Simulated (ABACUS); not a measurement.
**Electronic-structure run, with input and output: Mo (part 1 of 2)**

- system: Mo (Im-3m, 1 atom in the cell)
- method: Kohn-Sham DFT of a periodic cell, revPBE, GBRV ultrasoft 1.5 PBE, no spin polarisation (ABACUS 3.10.1)

The structure derives from a Materials Project entry.

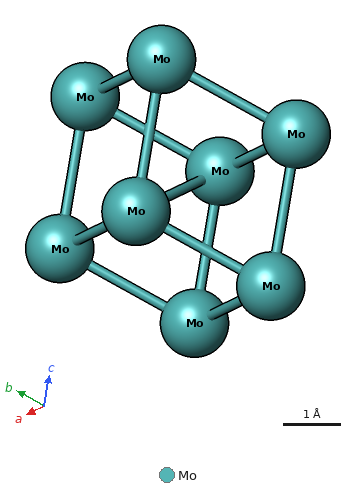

Fig. 1: The structure as given in the input (ball-and-stick view of the cell of the calculation, seen at an oblique angle).

Key numbers

| quantity | value |
| --- | --- |
| outcome | converged |
| space group (tolerance 0.01 Å) | Im-3m (229) |
| electrons treated | 14 |
| free energy | −1896.0752 eV |
| Fermi energy of the self-consistent step | 21.120 eV |
| gap on the k-point mesh | none (metallic) |
| pressure | −0.06 GPa |
| largest force (length of the vector) | under 0.001 eV/Å |
| hardware | 4 threads of Intel Xeon (Granite Rapids), 16 GiB of memory available, shared host |

Input file
```
INPUT_PARAMETERS
suffix              Mo
calculation         scf
basis_type          pw
pseudo_dir          ./
latname             bcc
symmetry            1
dft_functional      revpbe
ecutwfc             40
pseudo_rcut         10
nspin               1
nbands              17
ks_solver           dav
smearing_method     fd
smearing_sigma      0.00367493
scf_thr             1e-08
scf_nmax            100
mixing_type         broyden
mixing_beta         0.7
cal_force           1
cal_stress          1
ecutrho             320
out_chg             1
out_pot             2
out_elf             0
kpar                4
```

File STRU
```
ATOMIC_SPECIES
Mo 95.9500 mo_pbe_v1.uspp.F.UPF

LATTICE_CONSTANT
5.9859303812

ATOMIC_POSITIONS
Direct

Mo
0.0
1
0.0000000000 0.0000000000 0.0000000000 1 1 1
```

File KPT
```
K_POINTS
0
Gamma
10 10 10 0 0 0
```

Command:
```bash
OMP_NUM_THREADS=1 mpirun -np 4 abacus > log
```

Output
```
ABACUS v3.10.1

               Atomic-orbital Based Ab-initio Computation at UStc

 ------------------------------------------------------------------------------------

 READING GENERAL INFORMATION
                           global_out_dir = OUT.Mo/
                           global_in_card = INPUT
                               pseudo_dir = ./
                              orbital_dir =
                                    DSIZE = 4
                                    GSIZE = 1

 READING UNITCELL INFORMATION
                                    ntype = 1
                  lattice constant (Bohr) = 5.98593
              lattice constant (Angstrom) = 3.16762

 READING ATOM TYPE 1
                               atom label = Mo
                      L=0, number of zeta = 1
                      L=1, number of zeta = 1
                      L=2, number of zeta = 1
             number of atom for this type = 1

                        TOTAL ATOM NUMBER = 1
DIRECT COORDINATES
    atom                   x                   y                   z     mag                  vx                  vy                  vz
taud_Mo1            0.0000000000        0.0000000000        0.0000000000  0.0000        0.0000000000        0.0000000000        0.0000000000

                          Volume (Bohr^3) = 107.242
                             Volume (A^3) = 15.8916

 Lattice vectors: (Cartesian coordinate: in unit of a_0)
                 +0.5                +0.5                +0.5
                 -0.5                +0.5                +0.5
                 -0.5                -0.5                +0.5
 Reciprocal vectors: (Cartesian coordinate: in unit of 2 pi/a_0)
                   +1                  -0                  +1
                   -1                  +1                  -0
                   +0                  -1                  +1
 The esolver type has been set to : ksdft_pw

                PAO radial cut off (Bohr) = 10

 Read in pseudopotential file is mo_pbe_v1.uspp.F.UPF
                     pseudopotential type = US
          exchange-correlation functional = PBE
                 nonlocal core correction = 1
                        valence electrons = 14
                                     lmax = 2
                           number of zeta = 5
                     number of projectors = 6
                           L of projector = 0
                           L of projector = 0
                           L of projector = 1
                           L of projector = 1
                           L of projector = 2
                           L of projector = 2
 XC functional updated to : revpbe
          exchange-correlation functional = REVPBE
     initial pseudo atomic orbital number = 13

 SETUP THE ELECTRONS NUMBER
            electron number of element Mo = 14
      total electron number of element Mo = 14
            AUTOSET number of electrons:  = 14
                           occupied bands = 7
                                   NBANDS = 17
                                   NLOCAL = 9

%%%%%%%%%%%%%%%%%%%%%%%%%%%%%%%%%%%%%%%%%%%%%%%%%%%%%%%%%%%%%%%%%%%%%%%%%%%%%%%%%%%%%%%%%%%%%%%%%%%%%%%%%%
 Warning: the number of valence electrons in pseudopotential > 6 for Mo: [Kr] 4d5 5s1
 Pseudopotentials with additional electrons can yield (more) accurate outcomes, but may be less efficient.
 If you're confident that your chosen pseudopotential is appropriate, you can safely ignore this warning.
%%%%%%%%%%%%%%%%%%%%%%%%%%%%%%%%%%%%%%%%%%%%%%%%%%%%%%%%%%%%%%%%%%%%%%%%%%%%%%%%%%%%%%%%%%%%%%%%%%%%%%%%%%

 SETUP THE PLANE WAVE BASIS
 energy cutoff for charge/potential (unit:Ry) = 160
            fft grid for charge/potential = [ 24, 24, 24 ]
                        fft grid division = [ 1, 1, 1 ]
        big fft grid for charge/potential = [ 30, 30, 30 ]
                                     nbxx = 27000
                                     nrxx = 13824

 SETUP PLANE WAVES FOR CHARGE/POTENTIAL
                    number of plane waves = 3589
                         number of sticks = 321

 PARALLEL PW FOR CHARGE/POTENTIAL
     PROC   COLUMNS(POT)             PW
        1            321           3589
 --------------- sum -------------------
        1            321           3589
                            number of |g| = 68
                                  max |g| = 144
                                  min |g| = 0

 energy cutoff for dense charge/potential (unit:Ry) = 320
      fft grid for dense charge/potential = [ 30, 30, 30 ]
                                     nrxx = 27000

 SETUP PLANE WAVES FOR dense CHARGE/POTENTIAL
                    number of plane waves = 10425
                         number of sticks = 645

 PARALLEL PW FOR dense CHARGE/POTENTIAL
     PROC   COLUMNS(POT)             PW
        1            645          10425
 --------------- sum -------------------
        1            645          10425
                            number of |g| = 135
                                  max |g| = 290
                                  min |g| = 0

----------- Double Check Mixing Parameters Begin ------------
mixing_type: broyden
mixing_beta: 0.7
mixing_gg0: 1
mixing_gg0_min: 0.1
mixing_ndim: 8
----------- Double Check Mixing Parameters End ------------

 LATTICE VECTORS: (CARTESIAN COORDINATE: IN UNIT OF A0)
                 +0.5                +0.5                +0.5
                 -0.5                +0.5                +0.5
                 -0.5                -0.5                +0.5
                       right hand lattice = 1
                                   NORM_A = 0.866025
                                   NORM_B = 0.866025
                                   NORM_C = 0.866025
                           ALPHA (DEGREE) = 70.5288
                           BETA  (DEGREE) = 109.471
                           GAMMA (DEGREE) = 70.5288

 The lattice vectors have been changed (STRU_SIMPLE.cif)

(for optimal symmetric configuration:)
                             BRAVAIS TYPE = 2
                     BRAVAIS LATTICE NAME = 02. Cubic I (body-centered)
                                    ibrav = 2
                                    IBRAV = 2
                                  BRAVAIS = BODY CENTERED CUBIC
                       LATTICE CONSTANT A = 1
Original cell was already a primitive cell.
                        ROTATION MATRICES = 48
              PURE POINT GROUP OPERATIONS = 48
                   SPACE GROUP OPERATIONS = 48
                              POINT GROUP = O_h
               POINT GROUP IN SPACE GROUP = O_h

 SETUP K-POINTS
                                    nspin = 1
                   Input type of k points = Monkhorst-Pack(Gamma)
                                   nkstot = 1000
                       right hand lattice = 1
(for reciprocal lattice: )
                             BRAVAIS TYPE = 3
                     BRAVAIS LATTICE NAME = 03. Cubic F (face-centered)
                                    ibrav = 3
                       right hand lattice = 1
(for k-lattice: )
                             BRAVAIS TYPE = 3
                     BRAVAIS LATTICE NAME = 03. Cubic F (face-centered)
                                    ibrav = 3
                       right hand lattice = 1
                        ROTATION MATRICES = 48
                               nkstot_ibz = 47
K-POINTS REDUCTION ACCORDING TO SYMMETRY
     IBZ    DIRECT_X    DIRECT_Y    DIRECT_Z  WEIGHT  ibz2bz
       1  0.00000000  0.00000000  0.00000000  0.0010       0
       2  0.10000000  0.10000000  0.00000000  0.0120       1
       3  0.20000000  0.20000000  0.00000000  0.0120       2
       4  0.30000000  0.30000000  0.00000000  0.0120       3
       5  0.40000000  0.40000000  0.00000000  0.0120       4
       6  0.50000000  0.50000000  0.00000000  0.0060       5
       7  0.10000000  0.20000000  0.10000000  0.0240      12
       8  0.20000000  0.30000000  0.10000000  0.0480      13
       9  0.30000000  0.40000000  0.10000000  0.0480      14
      10  0.40000000  0.50000000  0.10000000  0.0480      15
      11  0.20000000  0.40000000  0.20000000  0.0240      24
      12  0.30000000  0.50000000  0.20000000  0.0480      25
      13  0.40000000 -0.20000000  0.40000000  0.0240      26
      14  0.40000000 -0.30000000  0.30000000  0.0240      36
      15  0.10000000  0.10000000  0.10000000  0.0060     111
      16  0.20000000  0.20000000  0.10000000  0.0240     112
      17  0.30000000  0.30000000  0.10000000  0.0240     113
      18  0.40000000  0.40000000  0.10000000  0.0240     114
      19  0.50000000  0.50000000  0.10000000  0.0120     115
      20  0.20000000  0.30000000  0.20000000  0.0240     123
      21  0.30000000  0.40000000  0.20000000  0.0480     124
      22  0.40000000  0.50000000  0.20000000  0.0480     125
      23  0.10000000  0.30000000  0.10000000  0.0080     131
      24  0.30000000  0.50000000  0.30000000  0.0240     135
      25  0.40000000 -0.30000000  0.40000000  0.0240     136
      26  0.20000000  0.40000000  0.10000000  0.0240     141
      27  0.30000000  0.50000000  0.10000000  0.0240     151
      28  0.20000000  0.50000000  0.20000000  0.0240     152
      29  0.40000000 -0.10000000  0.40000000  0.0120     161
      30  0.40000000 -0.20000000  0.30000000  0.0480     162
[... 17 further k points ...]

                               nkstot now = 47
[... K-POINTS DIRECT COORDINATES: 47 rows ...]

           k-point number in this process = 12
       minimum distributed K point number = 11
[... stars of the k points ...]

[... K-POINTS CARTESIAN COORDINATES: 12 rows ...]

[... K-POINTS DIRECT COORDINATES: 12 rows ...]

 SETUP PLANE WAVES FOR WAVE FUNCTIONS
     energy cutoff for wavefunc (unit:Ry) = 40
              fft grid for wave functions = [ 24, 24, 24 ]
                    number of plane waves = 627
                         number of sticks = 99

 PARALLEL PW FOR WAVE FUNCTIONS
     PROC   COLUMNS(POT)             PW
        1             99            627
 --------------- sum -------------------
        1             99            627

 SETUP NONLOCAL PSEUDOPOTENTIALS IN PLANE WAVE BASIS
 Mo non-local projectors:
 projector 1 L=0
 projector 2 L=0
 projector 3 L=1
 projector 4 L=1
 projector 5 L=2
 projector 6 L=2
      TOTAL NUMBER OF NONLOCAL PROJECTORS = 18

 Init Non-Local PseudoPotential table :
 Init Non-Local-Pseudopotential done.

                                     npwx = 464

 Make real space PAO into reciprocal space.
       max mesh points in Pseudopotential = 711
     dq(describe PAO in reciprocal space) = 0.01
                                    max q = 763

 number of pseudo atomic orbitals for Mo is 5
WARNING: norm of atomic wavefunction # 3 of atomic type Mo is 0.999994, renormalized
WARNING: norm of atomic wavefunction # 4 of atomic type Mo is 0.999746, renormalized
WARNING: norm of atomic wavefunction # 5 of atomic type Mo is 0.988774, renormalized

 -------------------------------------------
 SELF-CONSISTENT
 -------------------------------------------
                                 init_chg = atomic

 PW ALGORITHM --------------- ION=   1  ELEC=   1--------------------------------

 Notice: Threshold on eigenvalues was too large.
 hsover_error=0.14 > DRHO=0.0391778
 Origin diag ethr = 0.01
 New diag ethr = 0.000279841

 Density error is 0.0388185904556
                          Error Threshold = 0.000279841142685
```
